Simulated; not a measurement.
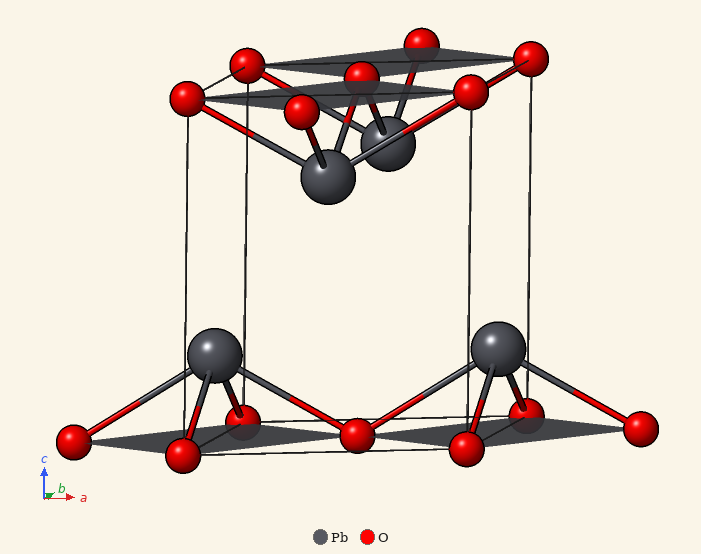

The crystal in a polyhedral representation, seen slightly off an axis. The edges of the simulation cell are marked. A few atoms beyond the faces are included.

Here is the input:
```yaml
crystal:
  lattice:
    - [4.010527296, 0.077779008, 0.093954816]
    - [0.077779008, 3.79376352, 0.104765184]
    - [0.11872008, 0.13237992, 4.97183022]
  atoms:
    - { symbol: Pb, position: [0.0014769525, 0.4915458937, 0.2331107527] }
    - { symbol: Pb, position: [0.4958786232, 0.0057845209, 0.7698044205] }
    - { symbol: O, position: [-0.0033740942, 0.0020833333, -0.001569096] }
    - { symbol: O, position: [0.5060185185, 0.500586252, -0.0013460773] }
basis:
  ecutwfc: 420
kpoints:
  mp_grid: { grid: [8, 8, 6] }
hamiltonian:
  xc: pbe
scf:
  occupations: { method: gaussian, width: 0.02 }
output:
  forces: true
  stress: true
  eigenvalues: true
```

Setup: DFT PBE, scalar-relativistic, plane waves, PAW; E_cut = 420 eV, the zone sampled with 8×8×6 points, Gaussian smearing of 0.02 eV, no spin polarisation.

### How large a gap does the method give, if there is one?

A semiconductor at this level, with a gap of 1.21 eV on the k-mesh (the true edges may lie between mesh points, so the gap can be somewhat smaller).

### Give the pressure and its sign.

The computed pressure is 11.9 GPa (compressed: it would expand). The stress isn't hydrostatic: its largest component is 15.3 GPa in size.

The structure comes from a measured structure from the Crystallography Open Database. The cell was then strained or its atoms displaced on purpose. An electronic-structure calculation with the program was run on it.

At this level of theory the cell isn't at rest (compressed, at 12 GPa and force components up to 1.7 eV/Å), so its distances can differ from those at equilibrium, the more so the softer the solid.

The PBE single point behind this (4 atoms in its input) took 23 s (wall time) on one thread (processor not recorded). The program was a development build.
